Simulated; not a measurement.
**H: density, localisation and related maps**

```
H
1.0
     2.13933    0.00000    0.00000
     0.00000    2.13933    0.00000
     0.00000    0.00000    0.96726
H
1
Direct
  0.00000 0.00000 0.50000
```

Space group P4/mmm; a cell that goes back to a database of computed crystals (as listed there, or changed since), not necessarily the ambient phase; computed pressure about 10 GPa in this cell.

Theory: Kohn-Sham DFT of a periodic cell, PBE, built-in PAW.

In a PAW calculation such maps are meaningful between the atoms, not at the nuclei.

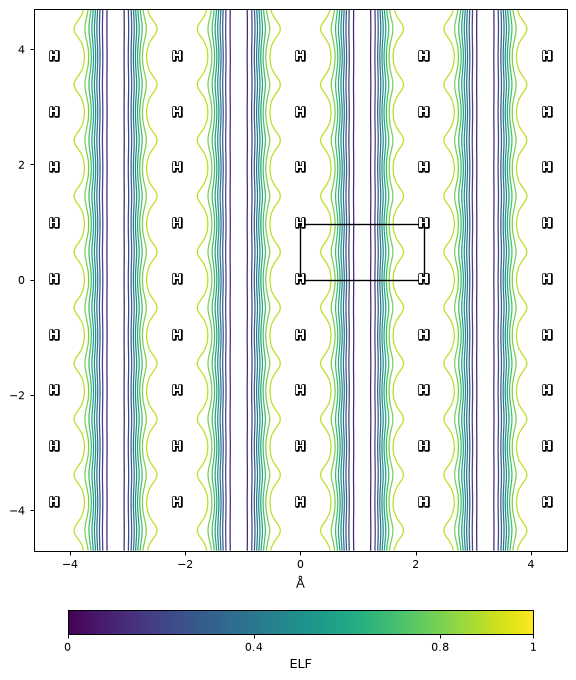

Figure 1. ELF on the (010) plane of the conventional cell.

> Interpret the plot.

The section cuts through H sites.
H–H (0.97 Å): the ELF is about 0.95 at the midpoint.

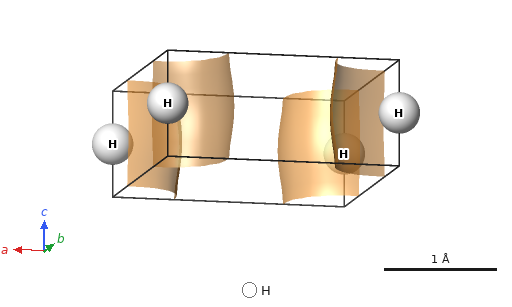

Figure 2. Isosurface of the ELF at 0.75 (orange), seen at an oblique angle. Core shells and regions of very low density are left out.

> Where are the electrons localised?

The ELF exceeds this value in channels that run through the cell in one direction, counted in one cell of 1 atoms. Any copies at cell faces, edges or corners count once. There are no localised bonds or lone pairs at this value.

Cost: the PBE cell relaxation behind this took 6.9 s of wall time on 2 threads of Arm Neoverse V2, with a peak memory of 0.26 GiB. Command: `dft run input.yaml --threads 2 --pin off --max-ram 5632MiB --backend cpu --events-out ev --progress --plain --runs-dir out`. The host was shared with other jobs. The program was a development build.
